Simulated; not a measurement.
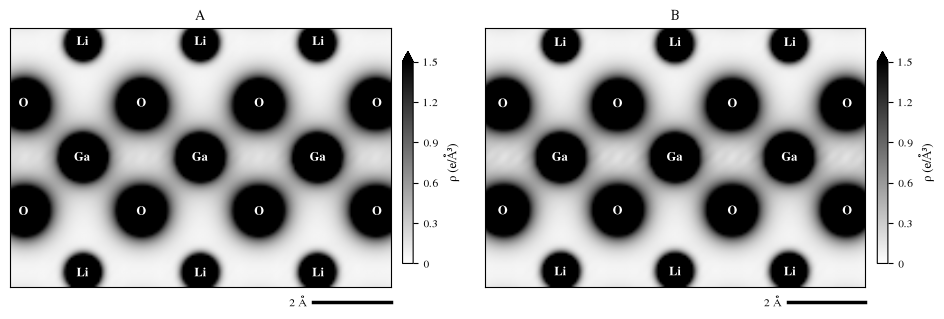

LiGaO$_{2}$. The valence pseudo-density of two cells that differ in size and shape, on the (110) plane of each (indices in the axes of the calculation cell), at one length scale and on one colour scale: A has 9.6 Å³ an atom and B 9.1.

Theory: DFT PBEsol, scalar-relativistic, plane waves, PAW.

The density is the valence pseudo-density of a PAW calculation; it isn't the true density close to the nuclei.

The larger cell:

```cif
data_structure
_symmetry_space_group_name_H-M 'P 1'
_symmetry_Int_Tables_number 1
_cell_length_a 3.0292
_cell_length_b 5.1188
_cell_length_c 3.0292
_cell_angle_alpha 107.211
_cell_angle_beta 60.000
_cell_angle_gamma 107.211
_cell_volume 38.23
loop_
_atom_site_label
_atom_site_type_symbol
_atom_site_fract_x
_atom_site_fract_y
_atom_site_fract_z
_atom_site_occupancy
Li1 Li 0.00000 0.00000 0.00000 1
Ga1 Ga 0.50000 0.50000 0.50000 1
O1 O 0.24187 0.72562 0.24187 1
O2 O 0.75813 0.27438 0.75813 1
```

The smaller cell: a = 2.951 Å, b = 5.104 Å, c = 2.951 Å, α = 106.81°, β = 60.00°, γ = 106.81°.

### What changes from the larger cell to the smaller?

From the larger cell to the smaller, Li–O goes from 2.19 to 2.16 Å, and the density at its midpoint from 0.21 to 0.23 e/Å³; Ga–O goes from 2.06 to 2.02 Å, and the density at its midpoint from 0.53 to 0.58 e/Å³; the pressure goes from −12 to −4.7 GPa; the Kohn–Sham gap goes from 3.1 eV to 3.7 eV.

Timing: of two timed runs behind this (PBEsol single point; inputs of 4 atoms), the shorter took 6 s of wall time and the longer 6.2 s, on one thread of Arm Neoverse V1. Launch command: `dft run input.yaml --threads 1 --pin off --max-ram 2048MiB --backend cpu --events-out ev --progress --plain --runs-dir out`. The hosts were shared, so the times are rough. The program was a development build.
